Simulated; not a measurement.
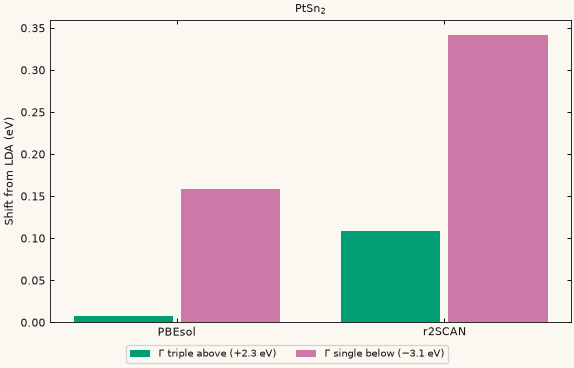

Levels near the Fermi level of fluorite-type PtSn₂, space group Fm-3m (No. 225), 3 atoms in the primitive cell (cubic a = 6.425 Å), a metal, by three methods on one cell, as shifts from LDA. Each level is counted from the Fermi level of its run and named by k point, degeneracy (spin aside) and side; the legend gives its LDA energy.

> Which method departs most from LDA, and how?

r2SCAN: it moves Γ triple above by +0.11 eV and Γ single below by +0.34 eV. At these levels the other method stays within 0.16 eV of LDA.

| method | Γ triple above (eV) | Γ single below (eV) |
| --- | --- | --- |
| LDA | 2.35 | −3.13 |
| PBEsol | 2.36 | −2.97 |
| r2SCAN | 2.46 | −2.79 |

Settings. LDA: all-electron LAPW, 7×7×7 k mesh, Fermi-Dirac smearing of 0.05 eV. PBEsol: all-electron LAPW, 7×7×7 k mesh, Fermi-Dirac smearing of 0.05 eV. r2SCAN: all-electron LAPW, 7×7×7 k mesh, Fermi-Dirac smearing of 0.05 eV. No run carries moments or holds spin-orbit coupling.

Spin-orbit coupling is left out, which matters for Pt and Sn. The Fermi levels are those of this mesh and smearing.

Wall times with 3 atoms in the input: LDA single point, 6 s on 2 threads of Arm Neoverse V2; r2SCAN single point, 8.9 s on 2 threads of Arm Neoverse V2; PBEsol band structure, 16 s on 2 threads of Arm Neoverse V1. This isn't a like-for-like benchmark. The hosts were shared with other jobs. The program was a development build.
